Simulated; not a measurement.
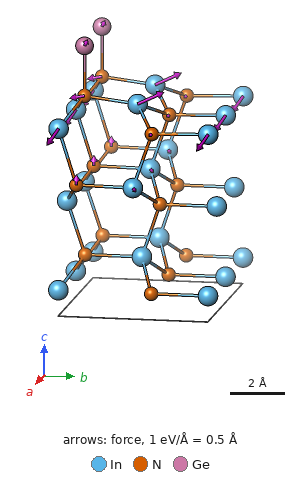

Starting geometry of a slab of composition In$_{6}$GeN$_{6}$ (cut from the P6_3mc phase) with the computed forces as purple arrows. Style: ball-and-stick. Shown: the 2 × 1 repeat of the cell, outlined in the plane, without the vacuum, slightly off an axis.

Case: Ge put at a top N site. The slab is the (1 0 0) face of InN with Ge on it. 6 atoms are held fixed.

The calculation used an electronic-structure code, DFT r2SCAN, scalar-relativistic, plane waves, PAW. Settings: plane-wave cutoff 500 eV; k-point mesh 8 × 5 × 1; occupations gaussian; smearing width 0.05 eV; collinear spin; dipole correction; atoms relaxed in a fixed cell; force threshold 0.03 eV/Å; at most 70 steps.

Q: Is this structure relaxed? If not, where do the atoms go?

A: It isn't relaxed: the largest force vector, on an In atom, is 2.30 eV/Å. The final displacements follow the starting forces only in part (cosine between the two patterns 0.63). The energy falls by 0.604 eV per cell of the calculation in 5 accepted moves (6 points after the start). The largest force component left free by the constraints goes from 2.1 to 0.021 eV/Å. The line search rejected the trial step at point 4 of the run, counted from 0. The atom that moves furthest is an In atom (0.53 Å at 36° to the normal (+c side)). Largest moves by element: In 0.53 Å, Ge 0.15 Å, N 0.04 Å. The cell doesn't change. Near-neighbour distances that change, for instance: In–N 2.042 → 2.328 Å, In–N 2.240 → 2.143 Å, In–N 2.117 → 2.179 Å, Ge–N 1.920 → 1.872 Å. Among the angles between lasting bonds that change: N–In–N 117.0° → 101.7°, In–N–Ge 96.6° → 81.3°, In–N–In 101.5° → 114.7°. The run took 17 min on 4 threads of Arm Neoverse V1, on a shared host, peak memory 3.1 GiB.

Limits of the set-up: the periodic images lie only 3.5 Å apart, so the values are limited by the cell's size.
